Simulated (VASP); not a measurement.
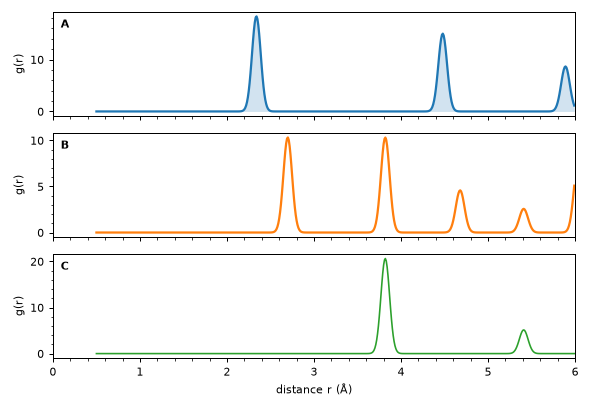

Element-resolved g(r), computed from the atomic positions of Si2Ni, each distance broadened by a Gaussian of σ = 0.05 Å. It is based on an entry of the Crystallography Open Database, as set up for an electronic-structure calculation.

```cif
data_structure
_symmetry_space_group_name_H-M 'Fm-3m'
_symmetry_Int_Tables_number 225
_cell_length_a 5.4060
_cell_length_b 5.4060
_cell_length_c 5.4060
_cell_angle_alpha 90.000
_cell_angle_beta 90.000
_cell_angle_gamma 90.000
_cell_volume 157.99
loop_
_atom_site_label
_atom_site_type_symbol
_atom_site_symmetry_multiplicity
_atom_site_Wyckoff_symbol
_atom_site_fract_x
_atom_site_fract_y
_atom_site_fract_z
_atom_site_occupancy
Ni1 Ni 4 a 0.00000 0.00000 0.00000 1
Si1 Si 8 c 0.25000 0.25000 0.75000 1
```

Q: Which pair of elements belongs to which panel?

A: panel A is Ni–Si (first distance 2.34 Å); panel B is Si–Si (first distance 2.70 Å); panel C is Ni–Ni (first distance 3.82 Å).

Q: Tabulate the first and second shells, merging distances less than 0.12 Å apart and averaging over sites.

A:
| pair | first shell (Å) | neighbours in it | second shell (Å) | neighbours in the second |
| --- | --- | --- | --- | --- |
| Ni–Si | 2.34 | 8 Si per Ni | 4.48 | 24 |
| Si–Si | 2.70 | 6 Si per Si | 3.82 | 12 |
| Ni–Ni | 3.82 | 12 Ni per Ni | 5.41 | 6 |

Time and hardware: the PBEsol single point behind this (3 atoms in its input) took 26 s of wall time on one MPI rank of Intel Xeon 6975P-C (Granite Rapids). Launch command: `mpirun -np 1 vasp_std > vasp.out`. The host was shared with other jobs, which can slow a run.
